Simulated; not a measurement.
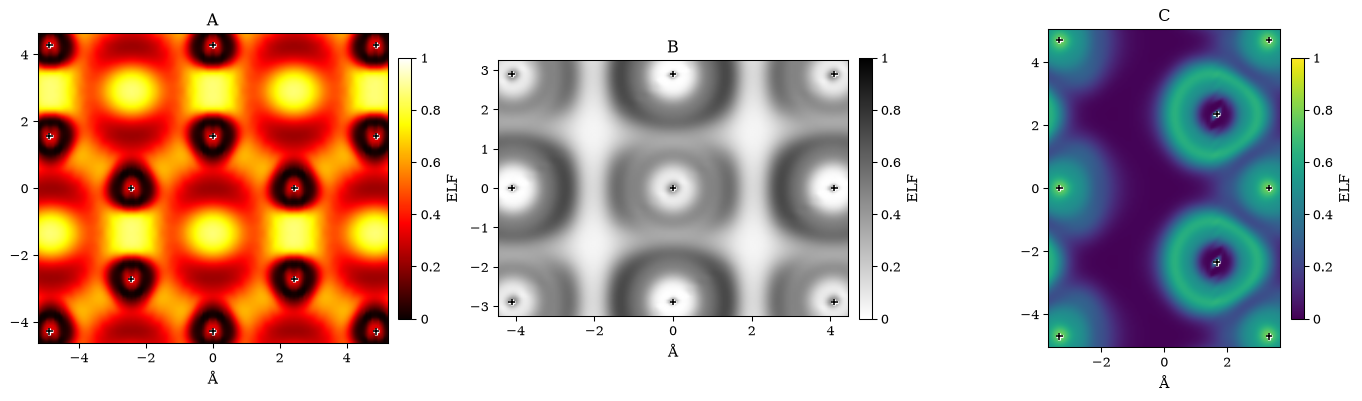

The ELF of 3 systems, each on a plane through atoms (crosses mark nuclei in the plane).

Level of theory: DFT PBE, scalar-relativistic, plane waves, PAW.

System 1: Al$_{2}$Cu, the (110) plane of the conventional cell. Space group I4/mcm; a structure from a database of computed crystals, not necessarily the ambient phase; computed without spin polarisation.

```
Al Cu
1.0
     6.05249    0.00000    0.00000
     0.00000    6.05249    0.00000
     0.00000    0.00000    4.88289
Al Cu
8 4
Direct
  0.15869 0.34131 0.00000
  0.65869 0.84131 0.50000
  0.65869 0.15869 0.00000
  0.15869 0.65869 0.50000
  0.34131 0.84131 0.00000
  0.84131 0.34131 0.50000
  0.34131 0.15869 0.50000
  0.84131 0.65869 0.00000
  0.00000 0.00000 0.75000
  0.50000 0.50000 0.25000
  0.00000 0.00000 0.25000
  0.50000 0.50000 0.75000
```

System 2: BiTe, the (11̄0) plane of the conventional cell. Space group I4/mmm; computed pressure about 10 GPa in this cell; computed without spin polarisation.

```cif
data_structure
_symmetry_space_group_name_H-M 'P 1'
_symmetry_Int_Tables_number 1
_cell_length_a 4.0965
_cell_length_b 4.0965
_cell_length_c 8.1917
_cell_angle_alpha 90.000
_cell_angle_beta 90.000
_cell_angle_gamma 90.000
_cell_volume 137.46
loop_
_atom_site_label
_atom_site_type_symbol
_atom_site_fract_x
_atom_site_fract_y
_atom_site_fract_z
_atom_site_occupancy
Bi1 Bi 0.00000 0.00000 0.00000 1
Bi2 Bi 0.50000 0.50000 0.50000 1
Te1 Te 0.50000 0.50000 0.00000 1
Te2 Te 0.00000 0.00000 0.50000 1
```

System 3: HgTe, the (110) plane of the conventional cell. Space group F-43m.

```
CELL_PARAMETERS angstrom
6.65293 0.00000 0.00000
0.00000 0.00000 -6.65293
0.00000 6.65293 0.00000
ATOMIC_POSITIONS crystal
Hg 0.50000 0.50000 0.00000
Hg 0.00000 0.50000 0.50000
Hg 0.00000 0.00000 0.00000
Hg 0.50000 0.00000 0.50000
Te 0.75000 0.75000 0.25000
Te 0.25000 0.75000 0.75000
Te 0.25000 0.25000 0.25000
Te 0.75000 0.25000 0.75000
```

Question: Match each panel to its system.

Answer: Panel A is system 1, Al$_{2}$Cu: the plane holds Al. Al–Al (2.72 Å): the ELF peaks at about 0.85 between the atoms. Panel B is system 2, BiTe: the plane holds Bi and Te. Bi–Te (2.90 Å): the ELF is about 0.45 at the midpoint and 0.35 at its lowest between the atoms. Panel C is system 3, HgTe: the plane holds Hg and Te. Hg–Te (2.88 Å): the ELF is about 0.40 at the midpoint and 0.25 at its lowest between the atoms.

Wall time of the runs: PBE single point (2 atoms), 23 s; PBE cell relaxation (2 runs, 2 to 6 atoms), 40 to 57 s each. They ran on one thread of Intel Xeon 6975P-C (Granite Rapids) or Intel Xeon Platinum 8259CL (Skylake/Cascade Lake). Launch command of the longest: `dft run input.yaml --threads 1 --pin off --max-ram 3072MiB --backend cpu --events-out ev --progress --plain --runs-dir out`. Each time covers all that its run computed. The hosts were shared with other jobs. The program was a development build.
